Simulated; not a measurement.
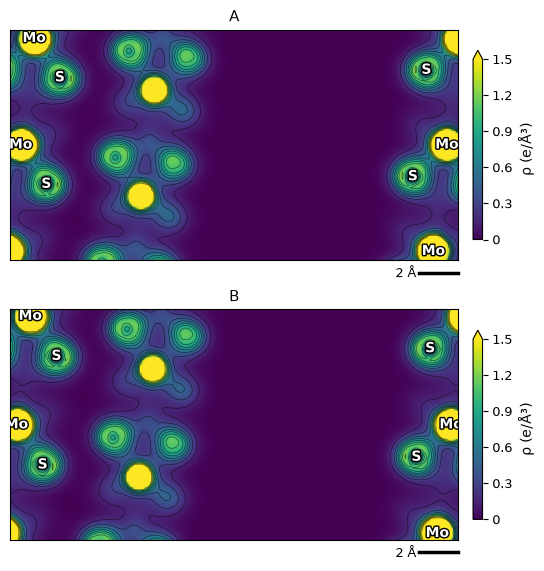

MoS₂. The valence electron density of two cells that differ in size, on the (111) plane of each (indices in the axes of the calculation cell), at one length scale and on one colour scale; one has 31.7 and the other 33.6 Å³ an atom.

Computed with Kohn-Sham DFT of a periodic cell, RPBE with D3(BJ), built-in PAW.

Core electrons are frozen (PAW), and the valence fields are smoothed inside the atomic spheres.

> Which panel shows the smaller cell, and what does the compression change?

Panel A is the smaller cell, by 6 % in volume. From the larger cell to the smaller, the shortest Mo–S contact goes from 2.45 to 2.41 Å, and the density at its midpoint from 0.56 to 0.61 e/Å³; the pressure goes from −11 to −8 GPa; the Kohn–Sham gap goes from 1.3 eV to 1.4 eV.

Timing: of two timed runs behind this (RPBE+D3(BJ) single point; inputs of 6 atoms), the shorter took 4.7 s of wall time and the longer 5 s, on 2 threads of Intel Xeon Platinum 8581C (Emerald Rapids). The hosts were shared, and the program was a development build.
